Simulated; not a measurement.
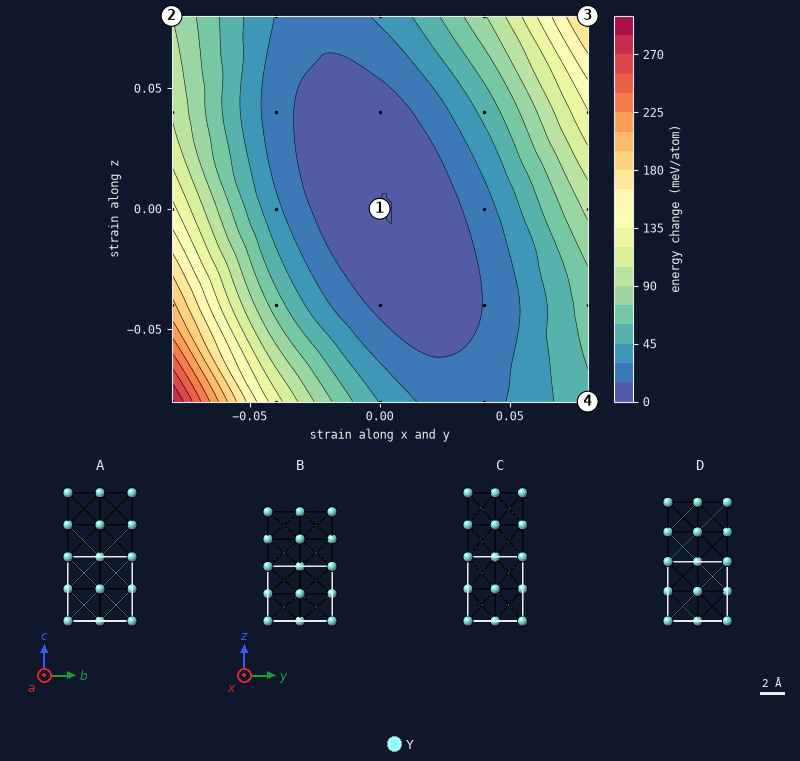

Crystalline Y (Fm-3m): the cell is strained equally along x and y and separately along z, with the atoms kept at their fractional coordinates. x, y and z are the Cartesian axes of the input. The map is interpolated between the computed points (dots). The frames are shuffled; each belongs to one numbered point. The picture is a ball-and-stick view of the conventional cell (4 times the calculation's cell), repeated 1 × 1 × 2 with one cell outlined, seen along the a axis. Lengths and directions refer to the drawn axes.

These are results of DFT PBEsol, scalar-relativistic, plane waves, PAW, not measurements. Settings: plane-wave cutoff 420 eV; k-point mesh 16 × 16 × 16; occupations gaussian; smearing width 0.15 eV; no spin polarisation. Energies (free energies at the smearing named) are counted from the cell as listed in its source, which wasn't relaxed.

**Which frame belongs to which numbered point?**

Point 1 is frame D, at (0.000, 0.000) and 0.0 meV/atom; 2 is frame C, at (−0.080, 0.080) and 90.3 meV/atom; 3 is frame A, at (0.080, 0.080) and 186.4 meV/atom; 4 is frame B, at (0.080, −0.080) and 55.9 meV/atom. In pairs of (strain along x and y; strain along z): the lowest computed point lies at (0.000, 0.000) (0.0 meV/atom), the highest at (−0.080, −0.080) (289.0 meV/atom). The valley is tilted: raising the in-plane strain is made harder by raising the strain along z. Over the ranges scanned the energy rises more along the first axis, the in-plane strain. The pressure runs from −6.5 GPa at (0.080, 0.080) to 15.9 GPa at (−0.080, −0.080).

Cost: 25 of the runs behind this (PBEsol single point) needed 2.2 to 7.4 s of wall time each (median 5.1 s), on one thread of Arm Neoverse V1. Launch command: `dft run input.yaml --threads 1 --pin off --max-ram 2560MiB --backend cpu --events-out ev --progress --plain --runs-dir out`. The hosts were shared, so the times are rough. The program was a development build.
